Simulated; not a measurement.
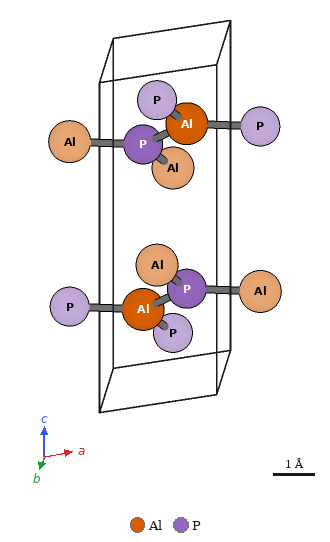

The input geometry (ball-and-stick view of the cell of the calculation, seen at an oblique angle; neighbours outside the cell are drawn fainter). Near neighbours in the crystal (not all of them lie inside the picture): Al has 3 P at 1.84 Å; P has 3 Al at 1.84 Å.

Geometry relaxation, with input and output: AlP (part 1 of 3)

- system: AlP (P6₃/mmc, 4 atoms in the cell)
- method: DFT r2SCAN, scalar-relativistic, plane waves, PAW, no spin polarisation

The structure was made by swapping elements on the sites of another compound; it need not be a known phase. It belongs to a series of runs on one base structure; here: B -> Al, N -> P on all its sites, cell and atoms relaxed.

## Output
```
Engine: dft, x86_64-unknown-linux-gnu
Pseudopotentials: kind: paw
Pseudopotential: Al, paw, valence charge 3, recommended cutoff 500 eV (meta_gga), Al.paw
Pseudopotential: P, paw, valence charge 5, recommended cutoff 500 eV (meta_gga), P.paw
Functional definition: r2SCAN
  parameter k0 = 0.174
  parameter k1 = 0.065
  parameter a1 = 4.9479
  exchange = r2scan_x(k0 = k0, k1 = k1, a1 = a1)
  correlation = r2scan_c
Crystal: 4 atoms, lattice volume = 77.349 Å³
Basis set: ecut = 500 eV, 1957 PW (Γ), exchange–correlation on 96×96×256 points (64 copies of the dense FFT grid, shifted against one another)
Bands: 12, of which v1, the nominal top of the filled ones, is band 8 counted from 1 (7 counted from 0)
Symmetry: 24 space group operations
Space group: P63/mmc (ITA 194), of the structure as read, at distance tolerance 4.3e-5 Å
k-points: 14 of 72
Non-local potential: Al, projectors of the file, l = 0: 2, l = 1: 2, l = 2: 1
Non-local potential: P, projectors of the file, l = 0: 2, l = 1: 2, l = 2: 2
PAW form: soft (Blöchl's): semilocal exchange-correlation on the pseudo side does not see the compensation charge
PAW frozen core: Al, regenerated for the run's functional (the file was generated under x = pbe(κ = 0.804, μ = 0.2195149727645171), c = pbe(β = 0.06672455060314922))
PAW frozen core: P, regenerated for the run's functional (the file was generated under x = pbe(κ = 0.804, μ = 0.2195149727645171), c = pbe(β = 0.06672455060314922))
PAW one-centre angular grid: Al, 302 points (default); XC on 160 Gauss nodes
PAW one-centre angular grid: P, 302 points (default); XC on 160 Gauss nodes
Initial density: superposition of atomic densities (neutral atoms: chi_scale 0, normalization atom), corrected by the library's trained network
Initial wavefunctions: pseudopotential atomic-orbital guess
Functional: x = r2scan, c = r2scan; τ floored in thin density (d = 2e-4 eV/Å³)
SCF iter   1: F=—  HF=-2587.670511 eV  |F-HF|=—  |Δ(HF+E_count)|=         —  Δρ=4.19e-3  dr2=9.42e-3  dr2_τ=1.83e-1  ethr=1.77e-3  ⟨swp⟩=9.7  Hψ=1552  notcnv=0
preconditioner: auto → none  [insulator: Δε(μ)=2.260 eV  Ē_g=10.071 eV  σ=0.100 eV  W_gap=1.00  n_scr=4 (ndim 8)  ℏωp=16.9 eV  f_vac=0.029  D(μ)=0.00/eV (n_scr^D=0)  ε∞_Penn≈3.8]
SCF iter   2: F=—  HF=-2587.778429 eV  |F-HF|=—  |Δ(HF+E_count)|=   1.08e-1  Δρ=2.91e-3  dr2=4.15e-3  dr2_τ=2.96e-4  ethr=5.89e-5  ⟨swp⟩=2.2  Hψ=456  notcnv=0
SCF iter   3: F=—  HF=-2587.779455 eV  |F-HF|=—  |Δ(HF+E_count)|=   1.03e-3  Δρ=9.58e-4  dr2=6.51e-4  dr2_τ=2.38e-5  ethr=2.59e-5  ⟨swp⟩=2.0  Hψ=288  notcnv=0
SCF iter   4: F=—  HF=-2587.779675 eV  |F-HF|=—  |Δ(HF+E_count)|=   2.20e-4  Δρ=2.69e-4  dr2=4.77e-5  dr2_τ=1.37e-6  ethr=4.07e-6  ⟨swp⟩=2.7  Hψ=296  notcnv=0
SCF iter   5: F=—  HF=-2587.779690 eV  |F-HF|=—  |Δ(HF+E_count)|=   1.52e-5  Δρ=3.12e-5  dr2=7.08e-7  dr2_τ=1.92e-8  ethr=2.98e-7  ⟨swp⟩=2.1  Hψ=275  notcnv=0
SCF iter   6: F=-2587.779690 eV  HF=-2587.779690 eV  |F-HF|=4.51e-8  |Δ(HF+E_count)|=   5.09e-8  Δρ=1.32e-5  dr2=9.45e-8  dr2_τ=4.44e-9  ethr=6.25e-10  ⟨swp⟩=9.2  Hψ=1128  notcnv=0
SCF 1 converged in 6 iterations: F = -2587.779690 eV  dr2 = 9.45e-8
  greatest PAW one-centre occupation: 0.831 electrons in one spin orbital (limit 2), on the P atom at site 3 (counted from 0), in its partial waves of l = 0
relax step   1: F+E_penalty+E_count = -2587.77969046 eV  Δ(F+E_penalty+E_count) = +0.000e0 eV  max|allowed force component| = 2.001e-16 eV/Å  Δτ_max = 0.0000 Å  P = +96.028 GPa  Ω = 77.349 Å³  (6 SCF iters, dr2 threshold 1.00e-7 eV, accepted)
Crystal: 4 atoms, lattice volume = 85.026 Å³
Basis set: ecut = 500 eV, 2119 PW (Γ), exchange–correlation on 96×96×256 points (64 copies of the dense FFT grid, shifted against one another)
Initial density: handed on by an earlier stage of this run
Initial wavefunctions: those handed on with the density
iter 1 solved again at ethr=1.46e-3 eV; its pass at ethr=3.10e-3 eV (dr2=2.33e-1 eV) is discarded
SCF iter   1: F=—  HF=-2593.395050 eV  |F-HF|=—  |Δ(HF+E_count)|=         —  Δρ=1.21e-2  dr2=2.32e-1  dr2_τ=3.62e-2  ethr=1.46e-3  ⟨swp⟩=1.1  Hψ=1396  notcnv=0
preconditioner: auto → none  [insulator: Δε(μ)=2.501 eV  Ē_g=9.577 eV  σ=0.100 eV  W_gap=1.00  n_scr=4 (ndim 8)  ℏωp=16.1 eV  f_vac=0.027  D(μ)=0.00/eV (n_scr^D=0)  ε∞_Penn≈3.8]
SCF iter   2: F=—  HF=-2593.358272 eV  |F-HF|=—  |Δ(HF+E_count)|=   3.68e-2  Δρ=3.67e-3  dr2=1.15e-2  dr2_τ=3.87e-4  ethr=1.45e-3  ⟨swp⟩=3.0  Hψ=355  notcnv=0
SCF iter   3: F=—  HF=-2593.354225 eV  |F-HF|=—  |Δ(HF+E_count)|=   4.05e-3  Δρ=9.29e-4  dr2=3.94e-4  dr2_τ=5.40e-5  ethr=7.21e-5  ⟨swp⟩=2.4  Hψ=397  notcnv=0
SCF iter   4: F=—  HF=-2593.354197 eV  |F-HF|=—  |Δ(HF+E_count)|=   2.84e-5  Δρ=1.01e-4  dr2=5.52e-6  dr2_τ=3.94e-7  ethr=2.46e-6  ⟨swp⟩=2.6  Hψ=288  notcnv=0
SCF iter   5: F=-2593.354201 eV  HF=-2593.354201 eV  |F-HF|=1.48e-7  |Δ(HF+E_count)|=   4.00e-6  Δρ=1.63e-5  dr2=1.57e-7  dr2_τ=6.03e-9  ethr=2.50e-9  ⟨swp⟩=9.6  Hψ=1197  notcnv=0
SCF 2 converged in 5 iterations: F = -2593.354201 eV  dr2 = 1.57e-7
  greatest PAW one-centre occupation: 0.815 electrons in one spin orbital (limit 2), on the P atom at site 3 (counted from 0), in its partial waves of l = 0
relax step   2: F+E_penalty+E_count = -2593.35420111 eV  Δ(F+E_penalty+E_count) = -5.575e0 eV  max|allowed force component| = 4.395e-17 eV/Å  Δτ_max = 0.0000 Å  P = +59.825 GPa  Ω = 85.026 Å³  energy of the carried Pulay correction = -1.520e-3 eV  (5 SCF iters, dr2 threshold 4.00e-7 eV, accepted)
Crystal: 4 atoms, lattice volume = 92.980 Å³
Basis set: ecut = 500 eV, 2359 PW (Γ), exchange–correlation on 96×96×256 points (64 copies of the dense FFT grid, shifted against one another)
iter 1 solved again at ethr=1.11e-3 eV; its pass at ethr=3.10e-3 eV (dr2=1.78e-1 eV) is discarded
SCF iter   1: F=—  HF=-2596.917075 eV  |F-HF|=—  |Δ(HF+E_count)|=         —  Δρ=9.99e-3  dr2=1.76e-1  dr2_τ=2.62e-2  ethr=1.11e-3  ⟨swp⟩=1.0  Hψ=1349  notcnv=0
preconditioner: auto → none  [insulator: Δε(μ)=2.743 eV  Ē_g=9.250 eV  σ=0.100 eV  W_gap=1.00  n_scr=4 (ndim 8)  ℏωp=15.4 eV  f_vac=0.023  D(μ)=0.00/eV (n_scr^D=0)  ε∞_Penn≈3.8]
SCF iter   2: F=—  HF=-2596.897810 eV  |F-HF|=—  |Δ(HF+E_count)|=   1.93e-2  Δρ=3.09e-3  dr2=9.25e-3  dr2_τ=2.44e-4  ethr=1.10e-3  ⟨swp⟩=3.0  Hψ=356  notcnv=0
SCF iter   3: F=—  HF=-2596.894945 eV  |F-HF|=—  |Δ(HF+E_count)|=   2.86e-3  Δρ=7.38e-4  dr2=2.94e-4  dr2_τ=3.88e-5  ethr=5.78e-5  ⟨swp⟩=2.2  Hψ=332  notcnv=0
SCF iter   4: F=—  HF=-2596.894939 eV  |F-HF|=—  |Δ(HF+E_count)|=   5.86e-6  Δρ=1.18e-4  dr2=8.08e-6  dr2_τ=4.02e-7  ethr=1.84e-6  ⟨swp⟩=2.7  Hψ=305  notcnv=0
SCF iter   5: F=-2596.894944 eV  HF=-2596.894944 eV  |F-HF|=9.32e-8  |Δ(HF+E_count)|=   4.65e-6  Δρ=1.39e-5  dr2=1.40e-7  dr2_τ=3.89e-9  ethr=2.50e-9  ⟨swp⟩=9.1  Hψ=1121  notcnv=0
SCF 3 converged in 5 iterations: F = -2596.894944 eV  dr2 = 1.40e-7
  greatest PAW one-centre occupation: 0.800 electrons in one spin orbital (limit 2), on the P atom at site 3 (counted from 0), in its partial waves of l = 0
relax step   3: F+E_penalty+E_count = -2596.89494383 eV  Δ(F+E_penalty+E_count) = -3.541e0 eV  max|allowed force component| = 4.626e-17 eV/Å  Δτ_max = 0.0000 Å  P = +34.610 GPa  Ω = 92.980 Å³  energy of the carried Pulay correction = -2.920e-3 eV  (5 SCF iters, dr2 threshold 4.00e-7 eV, accepted)
Crystal: 4 atoms, lattice volume = 98.109 Å³
Basis set: ecut = 500 eV, 2551 PW (Γ), exchange–correlation on 96×96×256 points (64 copies of the dense FFT grid, shifted against one another)
iter 1 solved again at ethr=6.69e-4 eV; its pass at ethr=3.10e-3 eV (dr2=1.07e-1 eV) is discarded
SCF iter   1: F=—  HF=-2599.002445 eV  |F-HF|=—  |Δ(HF+E_count)|=         —  Δρ=8.03e-3  dr2=1.07e-1  dr2_τ=1.61e-2  ethr=6.69e-4  ⟨swp⟩=1.1  Hψ=1446  notcnv=0
preconditioner: auto → none  [insulator: Δε(μ)=2.713 eV  Ē_g=8.933 eV  σ=0.100 eV  W_gap=1.00  n_scr=10 (ndim 8)  ℏωp=15.0 eV  f_vac=0.008  D(μ)=0.00/eV (n_scr^D=0)  ε∞_Penn≈3.8]
SCF iter   2: F=—  HF=-2598.992319 eV  |F-HF|=—  |Δ(HF+E_count)|=   1.01e-2  Δρ=2.69e-3  dr2=6.58e-3  dr2_τ=1.49e-4  ethr=6.68e-4  ⟨swp⟩=2.4  Hψ=333  notcnv=0
SCF iter   3: F=—  HF=-2598.990264 eV  |F-HF|=—  |Δ(HF+E_count)|=   2.06e-3  Δρ=6.07e-4  dr2=2.23e-4  dr2_τ=3.13e-5  ethr=4.11e-5  ⟨swp⟩=2.5  Hψ=278  notcnv=0
SCF iter   4: F=—  HF=-2598.990319 eV  |F-HF|=—  |Δ(HF+E_count)|=   5.54e-5  Δρ=1.27e-4  dr2=1.09e-5  dr2_τ=3.47e-7  ethr=1.40e-6  ⟨swp⟩=2.4  Hψ=301  notcnv=0
SCF iter   5: F=-2598.990328 eV  HF=-2598.990328 eV  |F-HF|=1.57e-7  |Δ(HF+E_count)|=   9.12e-6  Δρ=1.63e-5  dr2=2.27e-7  dr2_τ=4.58e-9  ethr=2.50e-9  ⟨swp⟩=6.7  Hψ=1172  notcnv=0
SCF 4 converged in 5 iterations: F = -2598.990328 eV  dr2 = 2.27e-7
  greatest PAW one-centre occupation: 0.788 electrons in one spin orbital (limit 2), on the P atom at site 3 (counted from 0), in its partial waves of l = 0
relax step   4: F+E_penalty+E_count = -2598.99032837 eV  Δ(F+E_penalty+E_count) = -2.095e0 eV  max|allowed force component| = 1.000e-16 eV/Å  Δτ_max = 0.0000 Å  P = +17.424 GPa  Ω = 98.109 Å³  energy of the carried Pulay correction = -4.039e-3 eV  (5 SCF iters, dr2 threshold 4.00e-7 eV, accepted)
Crystal: 4 atoms, lattice volume = 102.393 Å³
Basis set: ecut = 500 eV, 2579 PW (Γ), exchange–correlation on 96×96×256 points (64 copies of the dense FFT grid, shifted against one another)
iter 1 solved again at ethr=4.87e-4 eV; its pass at ethr=3.10e-3 eV (dr2=7.79e-2 eV) is discarded
SCF iter   1: F=—  HF=-2599.942535 eV  |F-HF|=—  |Δ(HF+E_count)|=         —  Δρ=6.73e-3  dr2=7.78e-2  dr2_τ=1.09e-2  ethr=4.87e-4  ⟨swp⟩=1.3  Hψ=1468  notcnv=0
preconditioner: auto → none  [insulator: Δε(μ)=2.657 eV  Ē_g=8.586 eV  σ=0.100 eV  W_gap=1.00  n_scr=10 (ndim 8)  ℏωp=14.7 eV  f_vac=0.004  D(μ)=0.00/eV (n_scr^D=0)  ε∞_Penn≈3.9]
SCF iter   2: F=—  HF=-2599.940041 eV  |F-HF|=—  |Δ(HF+E_count)|=   2.49e-3  Δρ=2.37e-3  dr2=5.61e-3  dr2_τ=1.02e-4  ethr=4.86e-4  ⟨swp⟩=2.3  Hψ=321  notcnv=0
SCF iter   3: F=—  HF=-2599.938696 eV  |F-HF|=—  |Δ(HF+E_count)|=   1.35e-3  Δρ=5.29e-4  dr2=2.12e-4  dr2_τ=2.61e-5  ethr=3.50e-5  ⟨swp⟩=2.6  Hψ=285  notcnv=0
SCF iter   4: F=—  HF=-2599.938767 eV  |F-HF|=—  |Δ(HF+E_count)|=   7.14e-5  Δρ=1.28e-4  dr2=1.20e-5  dr2_τ=3.16e-7  ethr=1.33e-6  ⟨swp⟩=2.4  Hψ=297  notcnv=0
SCF iter   5: F=-2599.938780 eV  HF=-2599.938780 eV  |F-HF|=1.55e-7  |Δ(HF+E_count)|=   1.26e-5  Δρ=1.82e-5  dr2=3.49e-7  dr2_τ=7.11e-9  ethr=2.50e-9  ⟨swp⟩=6.6  Hψ=1147  notcnv=0
SCF 5 converged in 5 iterations: F = -2599.938780 eV  dr2 = 3.49e-7
  greatest PAW one-centre occupation: 0.779 electrons in one spin orbital (limit 2), on the P atom at site 3 (counted from 0), in its partial waves of l = 0
relax step   5: F+E_penalty+E_count = -2599.93878013 eV  Δ(F+E_penalty+E_count) = -9.485e-1 eV  max|allowed force component| = 4.627e-17 eV/Å  Δτ_max = 0.0000 Å  P = +5.552 GPa  Ω = 102.393 Å³  energy of the carried Pulay correction = -5.026e-3 eV  (5 SCF iters, dr2 threshold 4.00e-7 eV, accepted)
Crystal: 4 atoms, lattice volume = 101.081 Å³
Basis set: ecut = 500 eV, 2567 PW (Γ), exchange–correlation on 96×96×256 points (64 copies of the dense FFT grid, shifted against one another)
iter 1 solved again at ethr=8.08e-5 eV; its pass at ethr=3.10e-3 eV (dr2=1.29e-2 eV) is discarded
SCF iter   1: F=—  HF=-2600.149825 eV  |F-HF|=—  |Δ(HF+E_count)|=         —  Δρ=3.06e-3  dr2=1.32e-2  dr2_τ=2.42e-3  ethr=8.08e-5  ⟨swp⟩=1.9  Hψ=1456  notcnv=0
preconditioner: auto → none  [insulator: Δε(μ)=2.369 eV  Ē_g=8.466 eV  σ=0.100 eV  W_gap=1.00  n_scr=10 (ndim 8)  ℏωp=14.8 eV  f_vac=0.000  D(μ)=0.00/eV (n_scr^D=0)  ε∞_Penn≈4.0]
SCF iter   2: F=—  HF=-2600.161164 eV  |F-HF|=—  |Δ(HF+E_count)|=   1.13e-2  Δρ=1.34e-3  dr2=1.65e-3  dr2_τ=2.36e-5  ethr=8.08e-5  ⟨swp⟩=2.0  Hψ=328  notcnv=0
SCF iter   3: F=—  HF=-2600.161612 eV  |F-HF|=—  |Δ(HF+E_count)|=   4.48e-4  Δρ=3.98e-4  dr2=1.19e-4  dr2_τ=8.38e-6  ethr=1.03e-5  ⟨swp⟩=2.4  Hψ=276  notcnv=0
SCF iter   4: F=—  HF=-2600.161759 eV  |F-HF|=—  |Δ(HF+E_count)|=   1.47e-4  Δρ=9.81e-5  dr2=7.62e-6  dr2_τ=1.08e-7  ethr=7.45e-7  ⟨swp⟩=2.1  Hψ=275  notcnv=0
SCF iter   5: F=-2600.161775 eV  HF=-2600.161774 eV  |F-HF|=4.14e-7  |Δ(HF+E_count)|=   1.53e-5  Δρ=1.65e-5  dr2=2.30e-7  dr2_τ=5.37e-9  ethr=2.50e-9  ⟨swp⟩=6.4  Hψ=1151  notcnv=0
SCF 6 converged in 5 iterations: F = -2600.161775 eV  dr2 = 2.30e-7
  greatest PAW one-centre occupation: 0.776 electrons in one spin orbital (limit 2), on the P atom at site 3 (counted from 0), in its partial waves of l = 0
relax step   6: F+E_penalty+E_count = -2600.16177471 eV  Δ(F+E_penalty+E_count) = -2.230e-1 eV  max|allowed force component| = 1.920e-16 eV/Å  Δτ_max = 0.0000 Å  P = +1.044 GPa  Ω = 101.081 Å³  energy of the carried Pulay correction = -5.272e-3 eV  (5 SCF iters, dr2 threshold 4.00e-7 eV, accepted)
Crystal: 4 atoms, lattice volume = 96.592 Å³
Basis set: ecut = 500 eV, 2409 PW (Γ), exchange–correlation on 96×96×256 points (64 copies of the dense FFT grid, shifted against one another)
iter 1 solved again at ethr=1.36e-5 eV; its pass at ethr=3.10e-3 eV (dr2=2.17e-3 eV) is discarded
```

Time and hardware: the r2SCAN cell relaxation behind this (4 atoms in its input) took 99 s on one thread of Intel Xeon at 2.5 GHz (Skylake/Cascade Lake), with a peak memory of 0.51 GiB. Launch command: `dft run input.yaml --threads 1 --pin off --max-ram 2560MiB --backend cpu --events-out ev --progress --plain --runs-dir out`. The host was shared, and the program was a development build.
